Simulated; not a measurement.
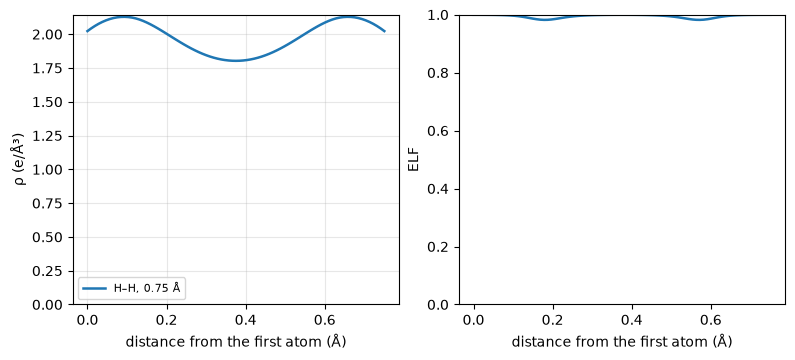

*H. Valence electron density and ELF along straight lines between neighbouring atoms. Thin, pale parts lie inside the atomic spheres.*

Space group I4/mmm; a cell that goes back to a database of computed crystals (as listed there, or changed since), not necessarily the ambient phase.

These are results of DFT PBE, scalar-relativistic, plane waves, PAW, not measurements.

The density is the valence pseudo-density of a PAW calculation; it isn't the true density close to the nuclei.

```
H
1.0
     3.70974    0.00000    0.00000
     0.00000    3.70974    0.00000
     0.00000    0.00000    4.57113
H
4
Direct
  0.00000 0.00000 0.91789
  0.50000 0.50000 0.41789
  0.00000 0.00000 0.08211
  0.50000 0.50000 0.58211
```

**What can be read from the curves?**

H–H (0.75 Å): ρ at the midpoint is about 1.8 e/Å³; the ELF peaks at about 1 between the atoms.

A run of the PBE cell relaxation behind this (2 atoms in its input) took 3.9 s of wall time on 4 threads of Intel Xeon Platinum 8488C (Sapphire Rapids), with a peak memory of 0.34 GiB. The host was shared with other jobs. The program was a development build.
